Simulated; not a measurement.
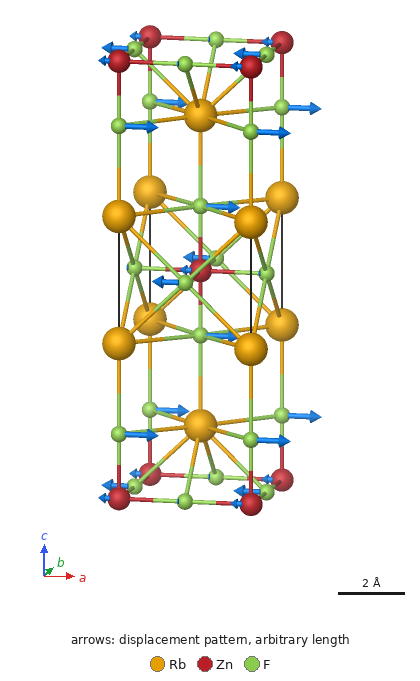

One vibrational mode of a crystal of Rb$_{2}$ZnF$_{4}$ at the zone centre. The blue arrows are the displacements of the atoms (eigenvector over the root of the mass), of arbitrary overall length and sign. Style: ball-and-stick. Shown: the conventional cell (2 times the calculation's cell), slightly off an axis. Lengths and directions refer to the drawn axes.

Method: DFT PBEsol, scalar-relativistic, plane waves, PAW. Settings: plane-wave cutoff 420 eV; k-point mesh 8 × 8 × 8; occupations gaussian; smearing width 0.05 eV; no spin polarisation.

Frequencies are those without the non-analytic (LO–TO) term.

**Give the symmetry, activity and frequency of this mode.**

This is the E_u mode (doubly degenerate; one member of the set is drawn) at 155 cm⁻¹, optical level 5 of 12, counted from below, infrared-active by symmetry. The Rb atoms hardly move; the kinetic energy is shared as F 86 %, Zn 14 %.

Run time: the PBEsol phonon run behind this took 3.8 min (wall time) on 2 threads of Arm Neoverse V1, with a peak memory of 0.81 GiB. The host was shared, so the time is rough. The program was a development build.
